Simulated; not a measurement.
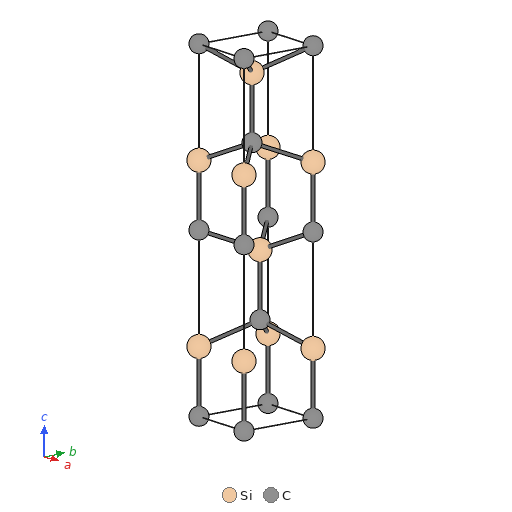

System: interstitial (added H) in SiC. The picture shows the cell.

The given structure:
```xyz
8
Lattice="3.0941 0.0000 0.0000 -1.5471 2.6796 0.0000 0.0000 0.0000 10.1293" Properties=species:S:1:pos:R:3 pbc="T T T"
Si    1.5470    0.8932    9.4993
Si    0.0000    1.7864    4.4346
Si    0.0000    0.0000    6.9679
Si    0.0000    0.0000    1.9033
C     1.5470    0.8932    7.5949
C     0.0000    1.7864    2.5303
C     0.0000    0.0000    5.0687
C     0.0000    0.0000    0.0041
```

Method: charge states of a point defect in a periodic supercell, each relaxed, energies over the elements' standard states with the Fermi level at the host's valence band top, point-charge and potential alignment terms added, no band filling term, levels over that top; plane waves with PAW datasets; energies extrapolated to zero smearing. Level: PBE, allowed.

| setting | value |
| --- | --- |
| host atoms in supercell | 32 |
| wave cutoff | 420 eV |
| k mesh | 2×2×2 |
| occupations | Gaussian |
| smearing width | 0.01 eV |
| k shift | (0, 0, 0) (mesh steps) |
| start displacement | 0.06 Å |
| defect kind | interstitial |
| added element | H |
| defect place | (0.3125, 0.625, 0.8409) (fraction of the host cell vector) |
| host gap | 2.224 eV |
| static dielectric xx yy zz | (10.34, 10.34, 11.03) |

Describe the result: the formation energy of each charge state against the Fermi level.

The stable charge changes at 1.27 eV (+1/−1) above the valence band top. Of the charges run, the lowest is +1 at the valence band top, +1 at mid-gap and −1 at the conduction band bottom, 2.22 eV higher. Charge 0 is never the lowest although its neighbours on both sides are, a negative-U behaviour. With the Fermi level at mid-gap the formation energy is 2.2 eV against the elements' standard states.

| charge | formation energy with the Fermi level at the valence band top (eV) |
| --- | --- |
| +1 | 1.10 |
| 0 | 2.77 |
| −1 | 3.64 |

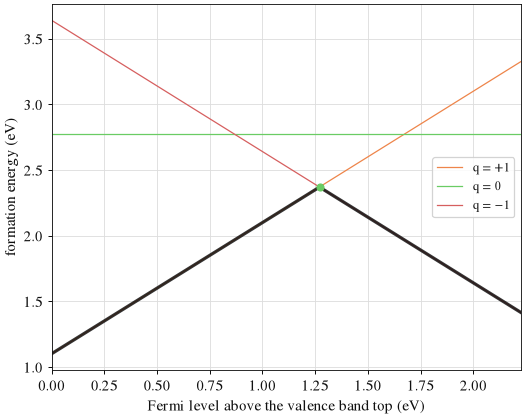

The thick line follows the lowest charge state; the axis spans the host's computed gap.

Caveats: charged cell in a neutralising background; coarse k mesh; fractional moment from partly filled bands; narrow smearing for a metal; random start near the defect, other minima possible; small supercell.

Wall-clock times: PBE single point (32 atoms), 1.5 s on 4 threads of Intel Xeon at 2.6 GHz (Ice Lake); PBE relaxation (3 runs, 33 atoms), 28 s to 2 min each on 4 threads of Arm Neoverse V1. Launch command: `dft run input.yaml --threads 4 --pin off --max-ram 10240MiB --backend cpu --events-out ev --progress --plain --runs-dir out`. This isn't a like-for-like benchmark. The machines were shared with other jobs. The program was a development build.
